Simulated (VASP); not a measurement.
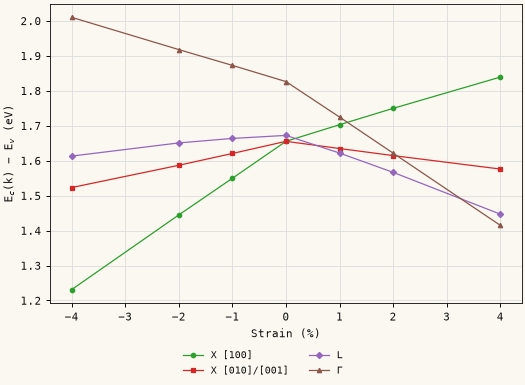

Lowest conduction level at each named k point, counted from the valence-band top at Γ.

System: zincblende GaP, space group F-43m, 2 atoms in the primitive cell; unstrained, cubic a = 5.451 Å. The cell is strained along x by the value listed, with the other lengths fixed. The atoms are relaxed in each cell. Points keep the names of the unstrained cell; those that the strain makes unlike carry their directions on the cubic axes x, y, z. VASP 6.6.1; PBE, VASP PAW PBE potentials, release 64 (Ga_d, P), no spin polarisation, no spin-orbit coupling, 8×8×8 k mesh, 520 eV cutoff, Fermi-Dirac smearing of 0.05 eV.

How does the strain split the X points of the conduction band?

Unstrained, the X points are equivalent. At −4 % the lowest conduction level is 1.23 eV at X [100] and 1.52 eV at X [010]/[001] above the valence top, a splitting of 0.29 eV, or 73 meV for each 1 % of strain on average.

The values:
| strain | X [100] (eV) | X [010]/[001] (eV) | L (eV) | Γ (eV) |
| --- | --- | --- | --- | --- |
| −4 % | 1.23 | 1.52 | 1.61 | 2.01 |
| −2 % | 1.44 | 1.59 | 1.65 | 1.92 |
| −1 % | 1.55 | 1.62 | 1.66 | 1.87 |
| 0 % | 1.66 | 1.66 | 1.67 | 1.83 |
| +1 % | 1.70 | 1.63 | 1.62 | 1.72 |
| +2 % | 1.75 | 1.61 | 1.57 | 1.62 |
| +4 % | 1.84 | 1.58 | 1.45 | 1.42 |

The smallest gap over all k points computed is 1.18, 1.41, 1.53, 1.64, 1.61, 1.57 and 1.42 eV in turn; it lies up to 0.05 eV under the lowest value plotted. The strain splits the threefold valence top at Γ, and levels count from its highest part. LDA, GGA and most meta-GGA functionals understate gaps. Measured GaP has its conduction bottom near X; the order of its valleys hangs on the functional and the volume.

Time and hardware: 7 timed runs behind this (PBE relaxation; inputs of 2 atoms) took 32 to 52 s of wall time each (median 45 s), on one MPI rank of Intel Xeon Platinum 8259CL (Skylake/Cascade Lake). Launch command: `mpirun -np 1 vasp_std > vasp.out`. The hosts were shared, so the times are rough.
